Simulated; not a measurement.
Start from this file.

```yaml
crystal:
  lattice:
    - [5.00317, 0.00000, 0.00000]
    - [0.00000, 5.00317, 0.00000]
    - [0.00000, 0.00000, 3.04554]
  atoms:
    - { symbol: Zr, position: [0.29266, 0.29266, 0.00000] }
    - { symbol: Zr, position: [0.70734, 0.70734, 0.00000] }
    - { symbol: Zr, position: [0.79266, 0.20734, 0.50000] }
    - { symbol: Zr, position: [0.20734, 0.79266, 0.50000] }
    - { symbol: N, position: [0.00000, 0.00000, 0.00000] }
    - { symbol: N, position: [0.50000, 0.50000, 0.50000] }
```

Question: Characterise the structure given above.

Answer: The formula is Zr2N. Its lattice is primitive tetragonal, its space group P4_2/mnm (No. 136). With Z = 2, the cell contains 4 Zr, 2 N. The neighbours of Zr are eleven Zr and three N (2.93 to 3.05 Å to Zr, 2.07 to 2.11 Å to N). The neighbours of N are six Zr in an octahedral arrangement at 2.07 to 2.11 Å. Some metal-metal contacts may not be counted. The bonds build a three-dimensional framework.

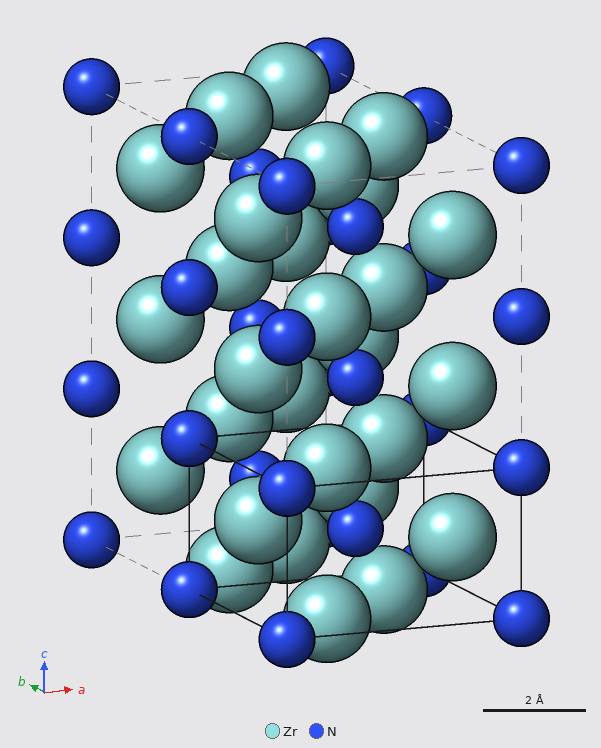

Drawn in the spheres-only manner and seen slightly off an axis. The conventional unit cell (solid box) is repeated to 1×2×3 cells. Colours: zirconium light teal, nitrogen blue.

Starting structure: a structure listed in the Materials Project. It was relaxed with DFT PBEsol, scalar-relativistic, plane waves, PAW under a constraint or pressure on the cell, so some stress remains.

At this level of theory the run's own cell isn't at rest (compressed, at 60 GPa), so its distances can differ from those at equilibrium, the more so the softer the solid.

Time and hardware: the run behind this (6 atoms in its input) took 75 s of wall time on one thread of Arm Neoverse V2, with a peak memory of 0.46 GiB. The command was `dft run input.yaml --threads 1 --pin off --max-ram 2560MiB --backend cpu --events-out ev --progress --plain --runs-dir out`. The host was shared, so the time is rough. The program was a development build.
